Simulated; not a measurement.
## Run report: NaTiS2 (charge +0.5), single-point calculation

System: NaTiS2 (4 atoms in the cell, total charge +0.5).
Method: DFT PBE, scalar-relativistic, plane waves, PAW, no spin polarisation.

The structure derives from an entry of the Crystallography Open Database. Figures and captions count atoms from 1; the log counts them from 0 in places.

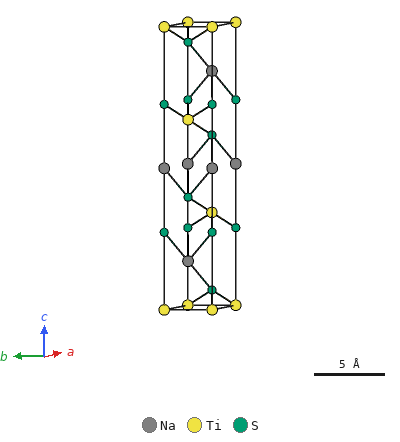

**Figure 1.** The structure (ball-and-stick view of the cell 3 times as large as that of the calculation, set on its symmetry axes, seen at an oblique angle).

**The input**
```yaml
crystal:
  lattice:
    - [1.7345, 1.0014140419, 6.86]
    - [-1.7345, 1.0014140419, 6.86]
    - [0.0, -2.0028280838, 6.86]
  atoms:
    - { symbol: Na, position: [0.5, 0.5, 0.5] }
    - { symbol: Ti, position: [0.0, 0.0, 0.0] }
    - { symbol: S, position: [0.274, 0.274, 0.274] }
    - { symbol: S, position: [0.726, 0.726, 0.726] }
total_charge: 0.5
basis:
  ecutwfc: 420
  fft_grid_basis: typed
kpoints:
  mp_grid: { grid: [9, 9, 9] }
hamiltonian:
  xc: pbe
scf:
  occupations: { method: gaussian, width: 0.05 }
output:
  forces: true
  stress: true
  eigenvalues: true
  bader: true
  write_density: true
  volumetric_format: npy
```

Machine: 1 thread of AMD EPYC (Zen 5), 16 GiB of memory available, shared host.

Command:
```bash
dft run input.yaml --threads 1 --pin off --max-ram 2560MiB --backend cpu --events-out ev --progress --plain --runs-dir out
```

**Log**
```
Engine: dft, x86_64-unknown-linux-gnu
Pseudopotentials: kind: paw
Pseudopotential: Na, paw, valence charge 9, recommended cutoff 420 eV (normal), Na.paw
Pseudopotential: Ti, paw, valence charge 12, recommended cutoff 420 eV (normal), Ti.paw
Pseudopotential: S, paw, valence charge 6, recommended cutoff 420 eV (normal), S.paw
Functional definition: PBE
  parameter kappa = 0.804
  parameter beta = 0.06672455060314922
  exchange = pbe_x(kappa = kappa, mu = beta*pi^2/3)
  correlation = pbe_c(beta = beta)
Crystal: 4 atoms, lattice volume = 71.493 Å³
Basis set: ecut = 420 eV, 1403 PW (Γ), exchange–correlation on 96×96×96 points (8 copies of the dense FFT grid, shifted against one another)
Bands: 21, of which v1, the nominal top of the filled ones, is band 16 counted from 1 (15 counted from 0)
Symmetry: 12 space group operations
Space group: R-3m (ITA 166), of the structure as read, at distance tolerance 4.2e-5 Å
k-points: 85 of 729
Non-local potential: Na, projectors of the file, l = 0: 3, l = 1: 2, l = 2: 1
Non-local potential: Ti, projectors of the file, l = 0: 3, l = 1: 2, l = 2: 3, l = 3: 1
Non-local potential: S, projectors of the file, l = 0: 2, l = 1: 2, l = 2: 2
PAW form: soft (Blöchl's): semilocal exchange-correlation on the pseudo side does not see the compensation charge
PAW one-centre angular grid: Na, 110 points (default); XC on 64 Gauss nodes
PAW one-centre angular grid: Ti, 590 points (default); XC on 64 Gauss nodes
PAW one-centre angular grid: S, 110 points (default); XC on 64 Gauss nodes
Initial density: superposition of atomic densities (neutral atoms scaled as one to the charged cell's electrons: chi_scale 0, normalization atom), corrected by the library's trained network
Initial wavefunctions: pseudopotential atomic-orbital guess
Functional: x = pbe(κ = 0.804, μ = 0.2195149727645171), c = pbe(β = 0.06672455060314922)
SCF iter   1: F=—  HF=-5799.734943 eV  |F-HF|=—  |Δ(HF+E_count)|=         —  Δρ=4.40e-2  dr2=1.98e0  ethr=1.77e-3  ⟨swp⟩=5.6  Hψ=8851  notcnv=0
preconditioner: auto → LDOS  [metal: Δε(μ)=0.030 eV  Ē_g=7.244 eV  σ=0.050 eV  W_gap=0.33  n_scr=16 (ndim 8)  ℏωp=17.8 eV  f_vac=0.027  D(μ)=3.46/eV (n_scr^D=30)  β→1.0]
SCF iter   2: F=—  HF=-5799.422444 eV  |F-HF|=—  |Δ(HF+E_count)|=   3.12e-1  Δρ=1.97e-2  dr2=1.54e-1  ethr=1.77e-3  ⟨swp⟩=2.6  Hψ=4269  notcnv=0  defer=5
SCF iter   3: F=—  HF=-5799.362324 eV  |F-HF|=—  |Δ(HF+E_count)|=   6.01e-2  Δρ=7.77e-3  dr2=4.49e-2  ethr=4.75e-4  ⟨swp⟩=2.0  Hψ=3478  notcnv=0  defer=5
SCF iter   4: F=—  HF=-5799.354041 eV  |F-HF|=—  |Δ(HF+E_count)|=   8.28e-3  Δρ=3.91e-3  dr2=1.91e-2  ethr=1.38e-4  ⟨swp⟩=2.0  Hψ=3312  notcnv=0  defer=5
SCF iter   5: F=—  HF=-5799.351274 eV  |F-HF|=—  |Δ(HF+E_count)|=   2.77e-3  Δρ=9.27e-4  dr2=1.08e-3  ethr=5.86e-5  ⟨swp⟩=2.0  Hψ=2221  notcnv=0  defer=5
SCF iter   6: F=—  HF=-5799.351131 eV  |F-HF|=—  |Δ(HF+E_count)|=   1.43e-4  Δρ=2.05e-4  dr2=4.43e-5  ethr=3.32e-6  ⟨swp⟩=2.1  Hψ=2328  notcnv=0  defer=5
SCF iter   7: F=—  HF=-5799.351007 eV  |F-HF|=—  |Δ(HF+E_count)|=   1.24e-4  Δρ=4.79e-5  dr2=1.60e-6  ethr=1.36e-7  ⟨swp⟩=2.3  Hψ=2777  notcnv=0  defer=5
SCF iter   8: F=-5799.351008 eV  HF=-5799.351008 eV  |F-HF|=3.11e-8  |Δ(HF+E_count)|=   6.11e-7  Δρ=1.19e-5  dr2=9.70e-8  ethr=3.08e-10  ⟨swp⟩=3.5  Hψ=7461  notcnv=0
SCF 1 converged in 8 iterations: F = -5799.351008 eV  dr2 = 9.70e-8
  greatest PAW one-centre occupation: 0.999 electrons in one spin orbital (limit 2), on the Na atom at site 0 (counted from 0), in its partial waves of l = 0
```

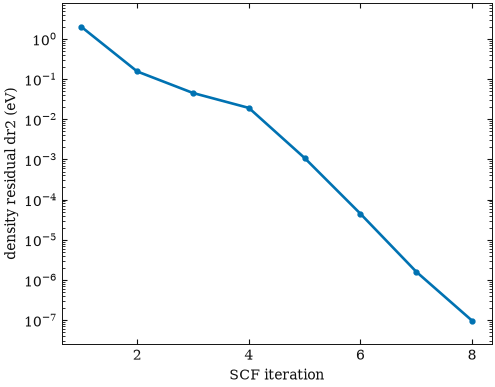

**Figure 2.** Convergence of the self-consistent field: density residual dr2 against the SCF iteration. The residual falls at every step.

```
SCF converged after 8 iterations
Free energy (F): -5799.351008 eV
Harris-Foulkes:  -5799.351008 eV  (|F-HF|=3.11e-8)
Internal energy: -5799.347809 eV  (E = F + TS)
E sigma→0 (E₀):  -5799.349409 eV
Entropy (-TS):   -0.003198 eV (-0.800 meV/atom)
Fermi energy:    8.653422 eV
--- Per-component energies (eV) ---
  E_band       = -390.115955
  E_kinetic    = 609.708161
  E_local      = -2700.256912  (includes V_loc(G=0)·N_el)
  E_nonlocal   = 177.249246
  E_hartree    = 1044.879580
  E_xc         = -330.996020
  E_vxc        = -347.500738  (∫ρ·V_xc dr)
  E_paw        = -2510.399701  (= ΣΔE_a)
  E_vpaw       = -219.069715  (= ΣTr[D̂ρ^β])
  E_aug_tail   = 0.000085  (compensation charges beyond the density's cutoff)
  E_ewald      = -2089.532248
  E_smearing   = -0.003198  (= −TS)
  E_closure    = -0.000000  (closes the sum)
  E_deformation_potential = 7.594876  (in the stress; not in F)
  Σ components = -5799.351008   (vs F -5799.351008, Δ=0.00e0)
--- Forces (eV/Å), atoms counted from 1 ---
  atom   1  Na    -0.00000000     0.00000000     0.00000000
  atom   2  Ti     0.00000000     0.00000000     0.00000000
  atom   3  S      0.00000000     0.00000000    -2.90488551
  atom   4  S      0.00000000    -0.00000000     2.90488551
  max |Σ_I F_I| component: 4.44e-16 eV/Å
--- Stress (GPa, compression-positive) ---
       15.112244       0.000000       0.000000
       -0.000000      15.112244      -0.000000
        0.000000      -0.000000      15.906921
  P = ⅓ Tr σ = 15.3771 GPa (153.771 kbar)
--- Band table (eV; the first three rows and the last of 85) ---
  k-point 0: bands = ["-49.2133", "-43.6799", "-25.4845", "-25.4845", "-25.4365", "-15.5948", "-15.5948", "-15.5779", "-6.1043", "-4.2805", "2.5992", "4.3702", "4.3702", "6.6164", "7.6144", "7.6144", "8.5360", "8.5360", "9.1238", "11.5566", "12.1723"]
  k-point 1: bands = ["-49.2120", "-43.6795", "-25.5002", "-25.4879", "-25.4335", "-15.6017", "-15.5964", "-15.5765", "-5.9557", "-4.2697", "2.7697", "4.0461", "4.4449", "6.6372", "6.9198", "7.1076", "8.7534", "9.0309", "9.2786", "11.4574", "11.9226"]
  k-point 2: bands = ["-49.2087", "-43.6785", "-25.5399", "-25.4967", "-25.4259", "-15.6190", "-15.6004", "-15.5730", "-5.5484", "-4.2459", "3.2046", "3.5615", "4.6280", "5.1436", "6.4657", "7.0664", "8.6888", "9.5383", "9.6811", "10.8709", "11.8027"]
  k-point 84: bands = ["-49.2120", "-43.6795", "-25.5002", "-25.4879", "-25.4335", "-15.6017", "-15.5964", "-15.5768", "-5.9166", "-4.3455", "3.2238", "3.9233", "4.4498", "6.0350", "6.6352", "7.0926", "8.7289", "9.0251", "9.9423", "11.3597", "12.0409"]
--- Bader charges: 4 sites ---
  site symbol  charge [e]  shift [e]
     0     Na      0.8627     0.0000
     1     Ti      1.7514     0.0010
     2      S     -1.0570     0.0005
     3      S     -1.0571     0.0005
  estimated error of the sums over rays = 4.8e-4 e
```

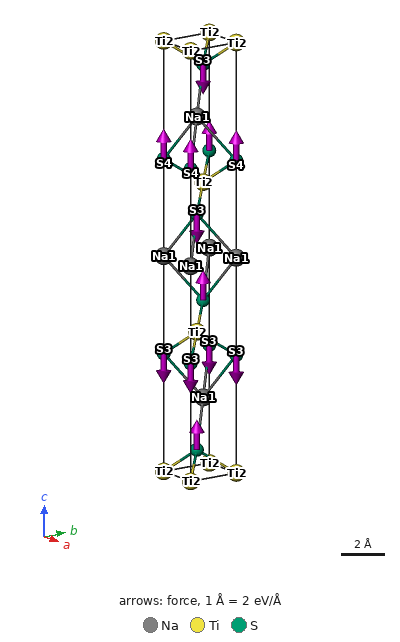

**Figure 3.** Forces on the atoms as pink arrows (ball-and-stick view of the cell 3 times as large as that of the calculation, set on its symmetry axes, seen slightly off an axis; atoms are numbered from 1 in the order of the input). The largest act on S3, S4 (2.90 eV/Å). The geometry is not a stationary point of this energy.

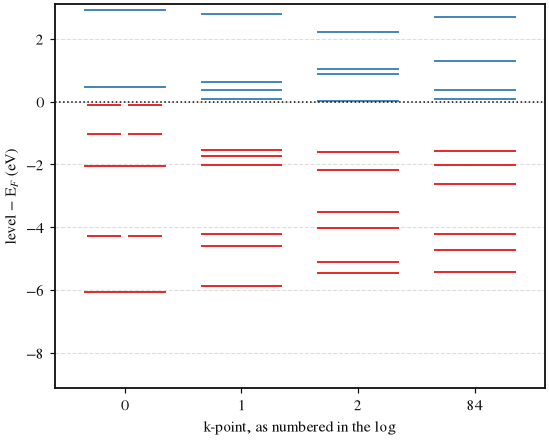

**Figure 4.** Kohn–Sham levels near the Fermi level (dotted) at the few k-points that the log prints; levels within 0.02 eV of each other stand side by side. The system is metallic on the full mesh.

**Summary**

```csv
quantity,value
outcome,converged
space group (tolerance 0.01 Å),R-3m (166)
electrons treated,32.500
free energy,−5799.3510 eV
Fermi energy,8.653 eV
gap on the k-point mesh,none (metallic)
pressure,15.38 GPa
largest force (length of the vector),2.905 eV/Å
wall time,20 s
peak memory,0.54 GiB
```
